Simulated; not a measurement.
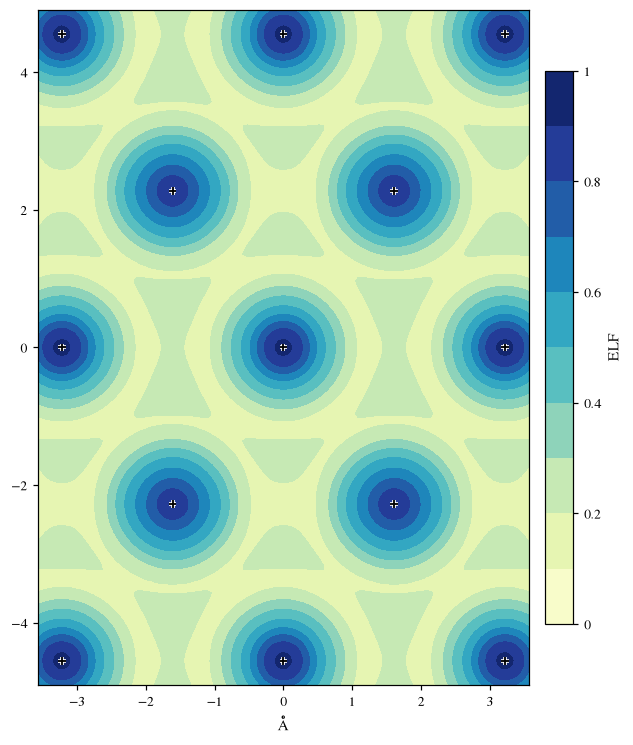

The ELF on a plane through atoms (crosses mark nuclei in the plane).

Level of theory: DFT, PBEsol, PAW with the program's default frozen-core files, scalar-relativistic; relaxation of cell and atoms.

Candidates:
A. LiAg, a = 3.11 Å, b = 3.11 Å, c = 3.11 Å, α = 90.00°, β = 90.00°, γ = 90.00°. Space group Pm-3m.
B. ZnSe, a = 5.47 Å, b = 5.47 Å, c = 5.47 Å, α = 90.00°, β = 90.00°, γ = 90.00°. Space group F-43m; computed pressure about 7 GPa in this cell.
C. CdAg, a = 3.22 Å, b = 3.22 Å, c = 3.22 Å, α = 90.00°, β = 90.00°, γ = 90.00°. Space group Pm-3m; computed pressure about 10 GPa in this cell; computed without spin polarisation.

> Which system is this?

Candidate C: CdAg on the (11̄0) plane of the conventional cell, which holds Cd and Ag. Cd–Ag (2.79 Å): the ELF is about 0.20 at the midpoint: no localised pair shows between them.

Cost: 3 timed runs behind this (PBEsol relaxation; inputs of 2 atoms) took 8.2 to 27 s of wall time each, on one thread of Arm Neoverse V1 or Arm Neoverse V2. The hosts were shared, and the program was a development build.
